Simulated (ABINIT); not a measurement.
# PrSb (Fm-3m) in ABINIT: reference runs

How does PrSb come out in PBE? The cell is run as given.

All numbers are computed with ABINIT 10.8.3 (patched build); they aren't measurements. Logs are shortened: lines on timing, memory, paths and dates and some standing lists are left out, and cuts for length are marked. The log counts tension as positive stress, the text compression.

## (1) Starting point

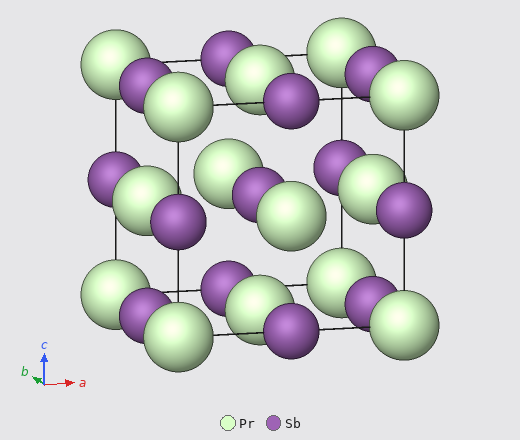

The structure, seen slightly off an axis (praseodymium light green, antimony purple).

## (2) Single point, PBE, collinear spin, ferromagnetic start

Contents of run.abi:

```
# Pseudopotentials
pp_dirpath "./"
pseudos "Pr.GGA_PBE-JTH.xml, Sb.GGA_PBE-JTH.xml"

# Structure
structure "poscar:POSCAR"
natom 2

# Plane-wave basis
ecut 20.0
pawecutdg 40.0

# k points
kptopt 1
ngkpt 7 7 7
nshiftk 1
shiftk 0.0 0.0 0.0

# Exchange and correlation
ixc 11

# Bands and occupations
nband 22
occopt 3
tsmear 0.00183747

# Spin
nsppol 2
spinat
     0.0000000000     0.0000000000     2.0000000000
     0.0000000000     0.0000000000     0.0000000000

# SCF cycle
nstep 100
tolvrs 1.0e-9

# Output
iomode 3
prtwf 0
prtden 0
prteig 0
prtebands 0
enunit 2
```

Contents of POSCAR:

```
PrSb
1.0
    0.0000000000      3.1805000000      3.1805000000
    3.1805000000      0.0000000000      3.1805000000
    3.1805000000      3.1805000000      0.0000000000
Pr Sb
1 1
Direct
    0.0000000000      0.0000000000      0.0000000000  Pr
    0.5000000000      0.5000000000      0.5000000000  Sb
```

Potentials or basis: JTH PAW PBE v2.0.

Run with:

```sh
$ abinit run.abi > log 2>&1
```

run.abo:

```text
.Version 10.8.3 of ABINIT
 Symmetries : space group Fm -3 m (#225); Bravais cF (face-center cubic)
================================================================================
 Values of the parameters that define the memory need of the present run
     intxc =       0    ionmov =       0      iscf =      17    lmnmax =      32
     lnmax =       8     mgfft =      36  mpssoang =       4    mqgrid =    3001
     natom =       2  nloc_mem =       2    nspden =       2   nspinor =       1
    nsppol =       2      nsym =      48    n1xccc =       1    ntypat =       2
    occopt =       3   xclevel =       2
       mpw =        1874          nfft =       46656          nkpt =          20
 PAW method is used; the additional fine FFT grid is defined by:
   mgfftf=        50    nfftf =    125000
================================================================================
================================================================================

--------------------------------------------------------------------------------
------------- Echo of variables that govern the present computation ------------
--------------------------------------------------------------------------------
 -outvars: echo values of preprocessed input variables --------
            acell      1.0000000000E+00  1.0000000000E+00  1.0000000000E+00 Bohr
              amu      1.40907650E+02  1.21753000E+02
             ecut      2.00000000E+01 Hartree
           enunit           2
              ixc          11
         kptrlatt        7    0    0      0    7    0      0    0    7
          kptrlen      5.94986765E+01
            natom           2
            nband          22
            ngfft          36      36      36
          ngfftdg          50      50      50
             nkpt          20
           nspden           2
           nsppol           2
            nstep         100
             nsym          48
           ntypat           2
           occopt           3
        pawecutdg      4.00000000E+01 Hartree
         pawxcdev           0
           prtden           0
        prtebands           0
           prteig           0
            prtwf           0
            rprim      0.0000000000E+00  6.0102739434E+00  6.0102739434E+00
                       6.0102739434E+00  0.0000000000E+00  6.0102739434E+00
                       6.0102739434E+00  6.0102739434E+00  0.0000000000E+00
          spgroup         225
           spinat      0.0000000000E+00  0.0000000000E+00  2.0000000000E+00
                       0.0000000000E+00  0.0000000000E+00  0.0000000000E+00
           tolvrs      1.00000000E-09
           tsmear      1.83747000E-03 Hartree
            typat      1  2
           useylm           1
           xangst      0.0000000000E+00  0.0000000000E+00  0.0000000000E+00
                       3.1805000000E+00  3.1805000000E+00  3.1805000000E+00
            xcart      0.0000000000E+00  0.0000000000E+00  0.0000000000E+00
                       6.0102739434E+00  6.0102739434E+00  6.0102739434E+00
             xred      0.0000000000E+00  0.0000000000E+00  0.0000000000E+00
                       5.0000000000E-01  5.0000000000E-01  5.0000000000E-01
            znucl       59.00000   51.00000

================================================================================

 chkinp: Checking input parameters for consistency.

================================================================================
== DATASET  1 ==================================================================

--- !DatasetInfo
iteration_state: {dtset: 1, }
dimensions: {natom: 2, nkpt: 20, mband: 22, nsppol: 2, nspinor: 1, nspden: 2, mpw: 1874, }
cutoff_energies: {ecut:  20.0, pawecutdg:  40.0, }
electrons: {nelect:   2.80000000E+01, charge:   0.00000000E+00, occopt:   3.00000000E+00, tsmear:   1.83747000E-03, }
meta: {optdriver: 0, ionmov: 0, optcell: 0, iscf: 17, paral_kgb: 0, }
...

 Exchange-correlation functional for the present dataset will be:
  GGA: Perdew-Burke-Ernzerhof functional - ixc=11
  J.P.Perdew, K.Burke, M.Ernzerhof, PRL 77, 3865 (1996)

 Real(R)+Recip(G) space primitive vectors, cartesian coordinates (Bohr,Bohr^-1):
 R(1)=  0.0000000  6.0102739  6.0102739  G(1)= -0.0831909  0.0831909  0.0831909
 R(2)=  6.0102739  0.0000000  6.0102739  G(2)=  0.0831909 -0.0831909  0.0831909
 R(3)=  6.0102739  6.0102739  0.0000000  G(3)=  0.0831909  0.0831909 -0.0831909
 Unit cell volume ucvol=  4.3422297E+02 bohr^3
 Angles (23,13,12)=  6.00000000E+01  6.00000000E+01  6.00000000E+01 degrees

 Coarse grid specifications (used for wave-functions):

 getcut: wavevector=  0.0000  0.0000  0.0000  ngfft=  36  36  36
[... 109 lines left out ...]
 Total magnetization (from the atomic spheres):                1.945800
 Total magnetization (exact up - dn):                          1.983679

================================================================================

 ----iterations are completed or convergence reached----

 Mean square residual over all n,k,spin=   20.074E-08; max=  84.564E-06
 reduced coordinates (array xred) for    2 atoms
       0.000000000000      0.000000000000      0.000000000000
       0.500000000000      0.500000000000      0.500000000000
 rms dE/dt=  0.0000E+00; max dE/dt=  0.0000E+00; dE/dt below (all hartree)
    1       0.000000000000      0.000000000000      0.000000000000
    2       0.000000000000      0.000000000000      0.000000000000

 cartesian coordinates (angstrom) at end:
    1      0.00000000000000     0.00000000000000     0.00000000000000
    2      3.18050000000000     3.18050000000000     3.18050000000000

 cartesian forces (hartree/bohr) at end:
    1     -0.00000000000000    -0.00000000000000    -0.00000000000000
    2     -0.00000000000000    -0.00000000000000    -0.00000000000000
 frms,max,avg= 0.0000000E+00 0.0000000E+00   0.000E+00  0.000E+00  0.000E+00 h/b

 cartesian forces (eV/Angstrom) at end:
    1     -0.00000000000000    -0.00000000000000    -0.00000000000000
    2     -0.00000000000000    -0.00000000000000    -0.00000000000000
 frms,max,avg= 0.0000000E+00 0.0000000E+00   0.000E+00  0.000E+00  0.000E+00 e/A
 length scales=  1.000000000000  1.000000000000  1.000000000000 bohr
              =  0.529177210544  0.529177210544  0.529177210544 angstroms
 Fermi (or HOMO) energy (hartree) =   0.18428   Average Vxc (hartree)=  -0.35096
 Magnetization (Bohr magneton)=  1.98368554E+00
 Total spin up =  1.49918428E+01   Total spin down =  1.30081572E+01
 Eigenvalues (hartree) for nkpt=  20  k points, SPIN UP:
 kpt#   1, nband= 22, wtk=  0.00292, kpt=  0.0000  0.0000  0.0000 (reduced coord)
  -1.13934   -0.83818   -0.83818   -0.83715   -0.83715   -0.83715   -0.47432   -0.47432
  -0.47432   -0.15536    0.16167    0.16167    0.16167    0.17028    0.20794    0.20794
   0.20794    0.22847    0.22847    0.22847    0.24706    0.24706
      occupation numbers for kpt#   1
   1.00000    1.00000    1.00000    1.00000    1.00000    1.00000    1.00000    1.00000
   1.00000    1.00000    1.00000    1.00000    1.00000    0.99951    0.00000    0.00000
   0.00000    0.00000    0.00000    0.00000    0.00000    0.00000
 prteigrs : prtvol=0 or 1, do not print more k-points.

 Eigenvalues (hartree) for nkpt=  20  k points, SPIN DOWN:
 kpt#   1, nband= 22, wtk=  0.00292, kpt=  0.0000  0.0000  0.0000 (reduced coord)
  -1.10483   -0.83872   -0.83872   -0.83770   -0.83770   -0.83770   -0.44809   -0.44809
  -0.44809   -0.15655    0.18726    0.18726    0.18726    0.23642    0.23642    0.23642
   0.23766    0.23766    0.23766    0.25284    0.26213    0.26213
      occupation numbers for kpt#   1
   1.00000    1.00000    1.00000    1.00000    1.00000    1.00000    1.00000    1.00000
   1.00000    1.00000    0.16526    0.16526    0.16526    0.00000    0.00000    0.00000
   0.00000    0.00000    0.00000    0.00000    0.00000    0.00000
 prteigrs : prtvol=0 or 1, do not print more k-points.

 Fermi (or HOMO) energy (eV) =   5.01450   Average Vxc (eV)=  -9.55013
 Eigenvalues (   eV  ) for nkpt=  20  k points, SPIN UP:
 kpt#   1, nband= 22, wtk=  0.00292, kpt=  0.0000  0.0000  0.0000 (reduced coord)
 -31.00304  -22.80811  -22.80811  -22.77990  -22.77990  -22.77990  -12.90684  -12.90684
 -12.90684   -4.22746    4.39924    4.39924    4.39924    4.63349    5.65845    5.65845
   5.65845    6.21704    6.21704    6.21704    6.72277    6.72282
 prteigrs : prtvol=0 or 1, do not print more k-points.

 Eigenvalues (   eV  ) for nkpt=  20  k points, SPIN DOWN:
 kpt#   1, nband= 22, wtk=  0.00292, kpt=  0.0000  0.0000  0.0000 (reduced coord)
 -30.06383  -22.82271  -22.82271  -22.79486  -22.79486  -22.79486  -12.19313  -12.19313
 -12.19313   -4.25995    5.09548    5.09548    5.09548    6.43341    6.43341    6.43341
   6.46711    6.46711    6.46711    6.88016    7.13297    7.13297
 prteigrs : prtvol=0 or 1, do not print more k-points.

--- !EnergyTerms
iteration_state     : {dtset: 1, }
comment             : Components of total free energy in Hartree
kinetic             :  1.50772597826966E+01
hartree             :  3.33548331391267E+01
xc                  : -8.98399489762169E+00
Ewald energy        : -9.28173783460926E+01
psp_core            :  5.66915744440447E+00
local_psp           : -9.76385294062101E+01
PAW spherical_terms :  1.48186641940766E+01
internal            : -1.30519988089620E+02
'-kT*entropy'       : -2.81238336787384E-03
total_energy        : -1.30522800472988E+02
total_energy_eV     : -3.55170633757758E+03
...

--- !EnergyTermsDC
iteration_state     : {dtset: 1, }
comment             : '"Double-counting" decomposition of free energy'
band_energy         : -1.25576571231925E+01
Ewald energy        : -9.28173783460926E+01
psp_core            :  5.66915744440447E+00
xc_dc               : -3.16040631441133E+01
PAW spherical_terms :  7.89954386874664E-01
internal            : -1.30519986782119E+02
'-kT*entropy'       : -2.81238336787384E-03
total_energy_dc     : -1.30522799165487E+02
total_energy_dc_eV  : -3.55170630199868E+03
...

--- !EnergyTermsWithPAWCore
iteration_state     : {dtset: 1, }
comment             : 'Components of total free energy, including PAW core contributions'
Total energy        : -1.57192146518357E+04
Total energy DC     : -1.57192146505282E+04
Total energy (eV)   : -4.27741621374586E+05
Total energy DC (eV): -4.27741621339007E+05
...

 Cartesian components of stress tensor (hartree/bohr^3)
  sigma(1 1)= -4.55434645E-05  sigma(3 2)=  0.00000000E+00
  sigma(2 2)= -4.55434645E-05  sigma(3 1)=  0.00000000E+00
  sigma(3 3)= -4.55434645E-05  sigma(2 1)=  0.00000000E+00

-Cartesian components of stress tensor (GPa)         [Pressure=  1.3399E+00 GPa]
- sigma(1 1)= -1.33993499E+00  sigma(3 2)=  0.00000000E+00
- sigma(2 2)= -1.33993499E+00  sigma(3 1)=  0.00000000E+00
- sigma(3 3)= -1.33993499E+00  sigma(2 1)=  0.00000000E+00

== END DATASET(S) ==============================================================
================================================================================

 -outvars: echo values of variables after computation  --------
            acell      1.0000000000E+00  1.0000000000E+00  1.0000000000E+00 Bohr
           etotal     -1.3052279917E+02
            fcart     -0.0000000000E+00 -0.0000000000E+00 -0.0000000000E+00
                      -0.0000000000E+00 -0.0000000000E+00 -0.0000000000E+00
            rprim      0.0000000000E+00  6.0102739434E+00  6.0102739434E+00
                       6.0102739434E+00  0.0000000000E+00  6.0102739434E+00
                       6.0102739434E+00  6.0102739434E+00  0.0000000000E+00
           strten     -4.5543464544E-05 -4.5543464544E-05 -4.5543464544E-05
                       0.0000000000E+00  0.0000000000E+00  0.0000000000E+00
           xangst      0.0000000000E+00  0.0000000000E+00  0.0000000000E+00
                       3.1805000000E+00  3.1805000000E+00  3.1805000000E+00
             xred      0.0000000000E+00  0.0000000000E+00  0.0000000000E+00
                       5.0000000000E-01  5.0000000000E-01  5.0000000000E-01
 Calculation completed.
```

It took 4.1 min on 1 thread of Arm Neoverse N1, shared host; peak memory 0.21 GiB.

Results:

| Item | Value |
| --- | --- |
| Free energy | -3551.7063 eV |
| Pressure | 1.3 GPa |
| Band gap on the k mesh | none (metal or under the smearing width) |
| Net moment | 1.98 μB per cell |
| Site moments | Pr +2.01; Sb -0.06 μB |
| Valence electrons inside the program's atomic spheres | Pr 10.11; Sb 12.60 |

Levels at points of the mesh, in eV from the Fermi level:
Spin up:
```
           k point  band 11  band 12  band 13  band 14  band 15  band 16  band 17  band 18
(0.00, 0.00, 0.00)    -0.62    -0.62    -0.62    -0.38     0.64     0.64     0.64     1.20
```
Spin down:
| k point | band 10 | band 11 | band 12 | band 13 | band 14 | band 15 | band 16 | band 17 |
| --- | --- | --- | --- | --- | --- | --- | --- | --- |
| (0.00, 0.00, 0.00) | -9.27 | 0.08 | 0.08 | 0.08 | 1.42 | 1.42 | 1.42 | 1.45 |

Caveat: the magnetic or orbital state may not be the lowest; spin-orbit coupling is left out, which moves the levels of the heavy elements; without U or exact exchange the open f shell lies at the Fermi level, which spoils levels, moments and volumes. The state reached can hang on the start; a lower one may exist.
